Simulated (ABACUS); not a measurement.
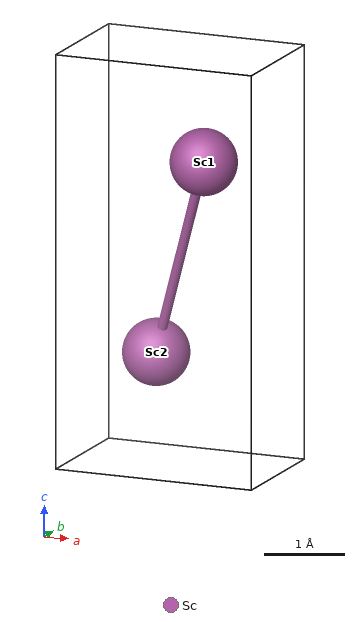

Figure 1. The structure as given in the input (ball-and-stick view of the cell of the calculation, seen slightly off an axis; atoms are numbered from 1 in the order of the input). Near neighbours in the crystal (not all of them lie inside the picture): Sc has 12 Sc at 3.26 to 3.31 Å.

**Electronic-structure run, with input and output: Sc**

- system: Sc (2 atoms in the cell)
- method: Kohn-Sham DFT of a periodic cell, WC, PseudoDojo NC SR 0.5 PBE stringent, no spin polarisation (ABACUS 3.10.1)

The structure derives from an entry of the Crystallography Open Database. It belongs to a series of runs on one base structure; here: bands on the converged density.

**What the program printed**
```
ABACUS v3.10.1

               Atomic-orbital Based Ab-initio Computation at UStc

 ------------------------------------------------------------------------------------

 READING GENERAL INFORMATION
                           global_out_dir = OUT.Sc/
                           global_in_card = INPUT
                               pseudo_dir = ./
                              orbital_dir =
                                    DSIZE = 4
                                    GSIZE = 1

 READING UNITCELL INFORMATION
                                    ntype = 1
                  lattice constant (Bohr) = 1.88973
              lattice constant (Angstrom) = 1

 READING ATOM TYPE 1
                               atom label = Sc
                      L=0, number of zeta = 1
                      L=1, number of zeta = 1
                      L=2, number of zeta = 1
             number of atom for this type = 2

                        TOTAL ATOM NUMBER = 2
DIRECT COORDINATES
    atom                   x                   y                   z     mag                  vx                  vy                  vz
taud_Sc1            0.6666666667        0.3333333333        0.7500000000  0.0000        0.0000000000        0.0000000000        0.0000000000
taud_Sc2            0.3333333333        0.6666666667        0.2500000000  0.0000        0.0000000000        0.0000000000        0.0000000000

                          Volume (Bohr^3) = 337.445
                             Volume (A^3) = 50.0042

 Lattice vectors: (Cartesian coordinate: in unit of a_0)
               +3.309                  +0                  +0
              -1.6545            +2.86568                  +0
                   +0                  +0             +5.2733
 Reciprocal vectors: (Cartesian coordinate: in unit of 2 pi/a_0)
            +0.302206           +0.174479                  -0
                   -0           +0.348958                  -0
                   +0                  -0           +0.189635
 The esolver type has been set to : ksdft_pw

                PAO radial cut off (Bohr) = 10

 Read in pseudopotential file is Sc.upf
                     pseudopotential type = NC
          exchange-correlation functional = PBE
                 nonlocal core correction = 1
                        valence electrons = 11
                                     lmax = 2
                           number of zeta = 4
                     number of projectors = 6
                           L of projector = 0
                           L of projector = 0
                           L of projector = 1
                           L of projector = 1
                           L of projector = 2
                           L of projector = 2
 XC functional updated to : wc
          exchange-correlation functional = WC
     initial pseudo atomic orbital number = 20

 SETUP THE ELECTRONS NUMBER
            electron number of element Sc = 11
      total electron number of element Sc = 22
            AUTOSET number of electrons:  = 22
                           occupied bands = 11
                                   NBANDS = 21
                                   NLOCAL = 18

%%%%%%%%%%%%%%%%%%%%%%%%%%%%%%%%%%%%%%%%%%%%%%%%%%%%%%%%%%%%%%%%%%%%%%%%%%%%%%%%%%%%%%%%%%%%%%%%%%%%%%%%%%
 Warning: the number of valence electrons in pseudopotential > 3 for Sc: [Ar] 3d1 4s2
 Pseudopotentials with additional electrons can yield (more) accurate outcomes, but may be less efficient.
 If you're confident that your chosen pseudopotential is appropriate, you can safely ignore this warning.
%%%%%%%%%%%%%%%%%%%%%%%%%%%%%%%%%%%%%%%%%%%%%%%%%%%%%%%%%%%%%%%%%%%%%%%%%%%%%%%%%%%%%%%%%%%%%%%%%%%%%%%%%%

 SETUP THE PLANE WAVE BASIS
 energy cutoff for charge/potential (unit:Ry) = 316
            fft grid for charge/potential = [ 36, 36, 60 ]
                        fft grid division = [ 1, 1, 1 ]
        big fft grid for charge/potential = [ 36, 36, 60 ]
                                     nbxx = 77760
                                     nrxx = 77760

 SETUP PLANE WAVES FOR CHARGE/POTENTIAL
                    number of plane waves = 32055
                         number of sticks = 847

 PARALLEL PW FOR CHARGE/POTENTIAL
     PROC   COLUMNS(POT)             PW
        1            847          32055
 --------------- sum -------------------
        1            847          32055
                            number of |g| = 1536
                                  max |g| = 28.5838
                                  min |g| = 0

----------- Double Check Mixing Parameters Begin ------------
mixing_type: broyden
mixing_beta: 0.7
mixing_gg0: 1
mixing_gg0_min: 0.1
mixing_ndim: 8
----------- Double Check Mixing Parameters End ------------

 SETUP K-POINTS
                                    nspin = 1
                                   nkstot = 93
K-POINTS DIRECT COORDINATES
 KPOINTS    DIRECT_X    DIRECT_Y    DIRECT_Z  WEIGHT
       1  0.00000000  0.00000000  0.00000000  1.0000
       2  0.05000000  0.00000000  0.00000000  1.0000
       3  0.10000000  0.00000000  0.00000000  1.0000
       4  0.15000000  0.00000000  0.00000000  1.0000
       5  0.20000000  0.00000000  0.00000000  1.0000
       6  0.25000000  0.00000000  0.00000000  1.0000
       7  0.30000000  0.00000000  0.00000000  1.0000
       8  0.35000000  0.00000000  0.00000000  1.0000
       9  0.40000000  0.00000000  0.00000000  1.0000
      10  0.45000000  0.00000000  0.00000000  1.0000
      11  0.50000000  0.00000000  0.00000000  1.0000
      12  0.48333333  0.03333333  0.00000000  1.0000
      13  0.46666667  0.06666667  0.00000000  1.0000
      14  0.45000000  0.10000000  0.00000000  1.0000
      15  0.43333333  0.13333333  0.00000000  1.0000
      16  0.41666666  0.16666666  0.00000000  1.0000
      17  0.40000000  0.20000000  0.00000000  1.0000
      18  0.38333333  0.23333333  0.00000000  1.0000
      19  0.36666666  0.26666666  0.00000000  1.0000
      20  0.35000000  0.30000000  0.00000000  1.0000
      21  0.33333333  0.33333333  0.00000000  1.0000
      22  0.30000000  0.30000000  0.00000000  1.0000
      23  0.26666666  0.26666666  0.00000000  1.0000
      24  0.23333333  0.23333333  0.00000000  1.0000
      25  0.20000000  0.20000000  0.00000000  1.0000
      26  0.16666666  0.16666666  0.00000000  1.0000
      27  0.13333333  0.13333333  0.00000000  1.0000
      28  0.10000000  0.10000000  0.00000000  1.0000
      29  0.06666667  0.06666667  0.00000000  1.0000
      30  0.03333333  0.03333333  0.00000000  1.0000
[... 63 further k points ...]

           k-point number in this process = 24
       minimum distributed K point number = 23

[... K-POINTS CARTESIAN COORDINATES: 24 rows ...]

[... K-POINTS DIRECT COORDINATES: 24 rows ...]

 SETUP PLANE WAVES FOR WAVE FUNCTIONS
     energy cutoff for wavefunc (unit:Ry) = 79
              fft grid for wave functions = [ 36, 36, 60 ]
                    number of plane waves = 5011
                         number of sticks = 253

 PARALLEL PW FOR WAVE FUNCTIONS
     PROC   COLUMNS(POT)             PW
        1            253           5011
 --------------- sum -------------------
        1            253           5011

 SETUP NONLOCAL PSEUDOPOTENTIALS IN PLANE WAVE BASIS
 Sc non-local projectors:
 projector 1 L=0
 projector 2 L=0
 projector 3 L=1
 projector 4 L=1
 projector 5 L=2
 projector 6 L=2
      TOTAL NUMBER OF NONLOCAL PROJECTORS = 36

 Init Non-Local PseudoPotential table :
 Init Non-Local-Pseudopotential done.

                                     npwx = 4010

 Make real space PAO into reciprocal space.
       max mesh points in Pseudopotential = 1001
     dq(describe PAO in reciprocal space) = 0.01
                                    max q = 1071

 number of pseudo atomic orbitals for Sc is 4
WARNING: norm of atomic wavefunction # 3 of atomic type Sc is 0.999925, renormalized
WARNING: norm of atomic wavefunction # 4 of atomic type Sc is 0.999377, renormalized

 -------------------------------------------
 NONSELF-CONSISTENT
 -------------------------------------------
                                 init_chg = file
 try to read charge from file
 Read in the charge density: OUT.Sc//Sc-CHARGE-DENSITY.restart

 PW ALGORITHM --------------- ION=   1  ELEC=   1--------------------------------

 k(1/93) Iter steps (avg)=7 threshold=1e-07
 k(2/93) Iter steps (avg)=7 threshold=1e-07
 k(3/93) Iter steps (avg)=8 threshold=1e-07
 k(4/93) Iter steps (avg)=8 threshold=1e-07
 k(5/93) Iter steps (avg)=8 threshold=1e-07
 k(6/93) Iter steps (avg)=8 threshold=1e-07
 k(7/93) Iter steps (avg)=8 threshold=1e-07
 k(8/93) Iter steps (avg)=9 threshold=1e-07

 k(9/93) Iter steps (avg)=9 threshold=1e-07
 k(10/93) Iter steps (avg)=8 threshold=1e-07
 k(11/93) Iter steps (avg)=8 threshold=1e-07
 k(12/93) Iter steps (avg)=8 threshold=1e-07
 k(13/93) Iter steps (avg)=8 threshold=1e-07
 k(14/93) Iter steps (avg)=8 threshold=1e-07
 k(15/93) Iter steps (avg)=8 threshold=1e-07
 k(16/93) Iter steps (avg)=8 threshold=1e-07
 k(17/93) Iter steps (avg)=8 threshold=1e-07
 k(18/93) Iter steps (avg)=8 threshold=1e-07
 k(19/93) Iter steps (avg)=8 threshold=1e-07
 k(20/93) Iter steps (avg)=8 threshold=1e-07
 k(21/93) Iter steps (avg)=8 threshold=1e-07
 k(22/93) Iter steps (avg)=8 threshold=1e-07
 k(23/93) Iter steps (avg)=8 threshold=1e-07
 k(24/93) Iter steps (avg)=8 threshold=1e-07
[... levels at 24 k points of this process ...]

 Density error is 0.00000000000
                          Error Threshold = 1.00000000000e-07
----------------------------------------------------------
     Energy           Rydberg                 eV
----------------------------------------------------------
 E_KohnSham     -193.4012446824      -2631.3589279735
 E_KS(sigma->0) -193.4002657321      -2631.3456086705
 E_Harris       -193.4012446824      -2631.3589279735
 E_band         -25.2020226653       -342.8911093731
 E_one_elec     -77.0928007554       -1048.9013650526
 E_Hartree      42.2860840622        575.3316893524
 E_xc           -32.1170070142       -436.9742980990
 E_Ewald        -126.4755630743      -1720.7883155683
 E_entropy(-TS) -0.0019579007        -0.0266386060
 E_descf        0.0000000000         0.0000000000
 E_exx          0.0000000000         0.0000000000
 E_Fermi        0.6631680012         9.0228635473
----------------------------------------------------------

 charge density convergence is achieved
 final etot is -2631.3589280 eV
 EFERMI = 9.0228635473 eV

 STATE ENERGY(eV) AND OCCUPATIONS    NSPIN == 1
 1/24 kpoint (Cartesian) = 0.0000 0.0000 0.0000 (4007 pws)
       1       -40.3677      0.0215054
       2       -40.3057      0.0215054
       3       -19.1950      0.0215054
       4       -18.8705      0.0215054
       5       -18.8705      0.0215054
       6       -18.8131      0.0215054
       7       -18.8131      0.0215054
       8       -18.7932      0.0215054
       9        3.86898      0.0215054
      10        7.31233      0.0215054
      11        9.41711    8.09088e-06
      12        10.5835    5.98382e-16
      13        10.5835    5.98376e-16
      14        10.6986    5.99316e-17
      15        10.9938    1.63496e-19
      16        10.9938    1.63496e-19
      17        11.3605    1.06683e-22
      18        11.3605    1.06678e-22
      19        12.6050    1.65520e-33
      20        12.6050    1.65520e-33
      21        15.7785    4.50836e-61

 2/24 kpoint (Cartesian) = 0.015110 0.0087239 0.0000 (3995 pws)
       1       -40.3666      0.0215054
       2       -40.3052      0.0215054
       3       -19.1918      0.0215054
       4       -18.8770      0.0215054
       5       -18.8727      0.0215054
       6       -18.8200      0.0215054
       7       -18.8140      0.0215054
       8       -18.7945      0.0215054
       9        3.92377      0.0215054
      10        7.36000      0.0215054
      11        9.37346    1.93598e-05
      12        10.4494    8.74823e-15
      13        10.6233    2.70076e-16
      14        10.8036    7.32753e-18
      15        10.9579    3.34680e-19
      16        11.0298    7.94516e-20
      17        11.3108    2.88189e-22
      18        11.3261    2.12198e-22
      19        12.6237    1.13832e-33
      20        12.7126    1.92250e-34
      21        15.7716    5.17617e-61

 3/24 kpoint (Cartesian) = 0.030221 0.017448 0.0000 (3997 pws)
       1       -40.3632      0.0215054
       2       -40.3039      0.0215054
       3       -19.1826      0.0215054
       4       -18.8960      0.0215054
       5       -18.8789      0.0215054
       6       -18.8397      0.0215054
       7       -18.8168      0.0215054
       8       -18.7984      0.0215054
       9        4.08628      0.0215054
      10        7.49810      0.0215054
      11        9.25557    0.000202843
      12        10.2322    6.72922e-13
      13        10.7412    2.55542e-17
      14        10.8374    3.72829e-18
      15        10.9648    2.91894e-19
      16        11.1363    9.45767e-21
      17        11.1889    3.29821e-21
      18        11.2327    1.37539e-21
      19        12.6718    4.34650e-34
      20        12.9978    6.41325e-37
      21        15.7506    7.87123e-61

 4/24 kpoint (Cartesian) = 0.045331 0.026172 0.0000 (3991 pws)
       1       -40.3578      0.0215054
       2       -40.3018      0.0215054
       3       -19.1677      0.0215054
       4       -18.9257      0.0215054
       5       -18.8885      0.0215054
       6       -18.8700      0.0215054
       7       -18.8212      0.0215054
       8       -18.8051      0.0215054
       9        4.35092      0.0215054
      10        7.71050      0.0215054
      11        9.09288     0.00425308
      12        9.97748    1.09853e-10
      13        10.6905    7.03747e-17
      14        10.9330    5.51085e-19
      15        11.0324    7.54821e-20
      16        11.1013    1.90223e-20
      17        11.1276    1.12415e-20
      18        11.3074    3.08514e-22
      19        12.7330    1.27760e-34
      20        13.3999    2.05954e-40
      21        15.7159    1.57599e-60

 5/24 kpoint (Cartesian) = 0.060441 0.034896 0.0000 (3995 pws)
       1       -40.3509      0.0215054
       2       -40.2993      0.0215054
       3       -19.1479      0.0215054
       4       -18.9634      0.0215054
       5       -18.9076      0.0215054
       6       -18.9003      0.0215054
       7       -18.8271      0.0215054
       8       -18.8144      0.0215054
       9        4.70813      0.0215054
      10        7.96496      0.0215054
      11        8.91490      0.0192803
      12        9.70712    2.45020e-08
      13        10.5307    1.72149e-15
      14        10.8617    2.29490e-18
      15        10.9532    3.67698e-19
      16        11.1911    3.16139e-21
      17        11.3262    2.11756e-22
      18        11.5335    3.35233e-24
      19        12.7936    3.80211e-35
      20        13.8776    1.46283e-44
      21        15.6702    3.93200e-60

 6/24 kpoint (Cartesian) = 0.075552 0.043620 0.0000 (3985 pws)
       1       -40.3430      0.0215054
       2       -40.2969      0.0215054
       3       -19.1244      0.0215054
       4       -19.0054      0.0215054
       5       -18.9485      0.0215054
       6       -18.9130      0.0215054
       7       -18.8338      0.0215054
       8       -18.8263      0.0215054
       9        5.14389      0.0215054
      10        8.20533      0.0215054
      11        8.74347      0.0214252
      12        9.44696    4.45452e-06
      13        10.4108    1.89247e-14
      14        10.6899    7.12405e-17
      15        10.8050    7.12502e-18
      16        11.5031    6.16284e-24
      17        11.5643    1.80930e-24
      18        11.8002    1.61928e-26
      19        12.8459    1.33681e-35
      20        14.4031    3.98086e-49
      21        15.6190    1.09512e-59

[... levels at 18 further k points ...]

 --------------------------------------------
 !FINAL_ETOT_IS -2631.358927973482 eV
 --------------------------------------------

 Output bands in file: OUT.Sc/BANDS_1.dat
```

**Standard output**
```
ABACUS v3.10.1

               Atomic-orbital Based Ab-initio Computation at UStc

 dft_functional readin is: wc
 dft_functional in pseudopot file is: PBE
 Please make sure this is what you need

%%%%%%%%%%%%%%%%%%%%%%%%%%%%%%%%%%%%%%%%%%%%%%%%%%%%%%%%%%%%%%%%%%%%%%%%%%%%%%%%%%%%%%%%%%%%%%%%%%%%%%%%%
 Warning: the number of valence electrons in pseudopotential > 3 for Sc: [Ar] 3d1 4s2
 Pseudopotentials with additional electrons can yield (more) accurate outcomes, but may be less efficient.
 If you're confident that your chosen pseudopotential is appropriate, you can safely ignore this warning.
%%%%%%%%%%%%%%%%%%%%%%%%%%%%%%%%%%%%%%%%%%%%%%%%%%%%%%%%%%%%%%%%%%%%%%%%%%%%%%%%%%%%%%%%%%%%%%%%%%%%%%%%%

 UNIFORM GRID DIM        : 36 * 36 * 60
 UNIFORM GRID DIM(BIG)   : 36 * 36 * 60
 ---------------------------------------------------------
 ---------------------------------------------------------
 SPIN    KPOINTS         PROCESSORS  THREADS
 1       93              4           4
 ---------------------------------------------------------
 Use plane wave basis
 ---------------------------------------------------------
 ELEMENT NATOM       XC
 Sc      2
 ---------------------------------------------------------
 Initial plane wave basis and FFT box
 ---------------------------------------------------------
 -------------------------------------------
 NONSELF-CONSISTENT :
 -------------------------------------------
 START CHARGE      : file
 ITER       ETOT/eV          EDIFF/eV         DRHO     TIME/s
 DA1     -2.63135893e+03   0.00000000e+00   0.0000e+00   3.15
```

This output came from the following input.

**Input file**
```
INPUT_PARAMETERS
suffix              Sc
calculation         nscf
basis_type          pw
pseudo_dir          ./
symmetry            -1
dft_functional      wc
ecutwfc             79.0
pseudo_rcut         10
nspin               1
nbands              21
ks_solver           dav
smearing_method     fd
smearing_sigma      0.00367493
scf_thr             1e-08
scf_nmax            100
mixing_type         broyden
mixing_beta         0.7
init_chg            file
pw_diag_thr         1e-07
out_band            1
kpar                4
```

**File STRU**
```
ATOMIC_SPECIES
Sc 44.9559 Sc.upf

LATTICE_CONSTANT
1.8897261246

LATTICE_VECTORS
3.3090000000 0.0000000000 0.0000000000
-1.6545000000 2.8656780611 0.0000000000
0.0000000000 0.0000000000 5.2733000000

ATOMIC_POSITIONS
Direct

Sc
0.0
2
0.6666666667 0.3333333333 0.7500000000 1 1 1
0.3333333333 0.6666666667 0.2500000000 1 1 1
```

**File KPT**
```
K_POINTS
12
Line
0.00000000 0.00000000 0.00000000 10 // G
0.50000000 0.00000000 0.00000000 10 // M
0.33333333 0.33333333 0.00000000 10 // K
0.00000000 0.00000000 0.00000000 10 // G
0.00000000 0.00000000 0.50000000 10 // A
0.50000000 0.00000000 0.50000000 10 // L
0.33333333 0.33333333 0.50000000 10 // H
0.00000000 0.00000000 0.50000000 1 // A
0.50000000 0.00000000 0.50000000 10 // L
0.50000000 0.00000000 0.00000000 1 // M
0.33333333 0.33333333 0.00000000 10 // K
0.33333333 0.33333333 0.50000000 1 // H
```

Launched with:
```bash
OMP_NUM_THREADS=1 mpirun -np 4 abacus > log
```

**Results in brief**

```json
{"quantity": "outcome", "value": "converged"}
{"quantity": "space group (tolerance 0.01 Å)", "value": "P6₃/mmc (194)"}
{"quantity": "electrons treated", "value": "22"}
{"quantity": "Fermi energy of the self-consistent step", "value": "8.987 eV"}
{"quantity": "hardware", "value": "4 threads of AMD EPYC (Zen 5), 16 GiB of memory available, shared host"}
{"quantity": "wall time", "value": "3.5 s (CPU time 14 s)"}
{"quantity": "peak memory", "value": "0.44 GiB"}
```
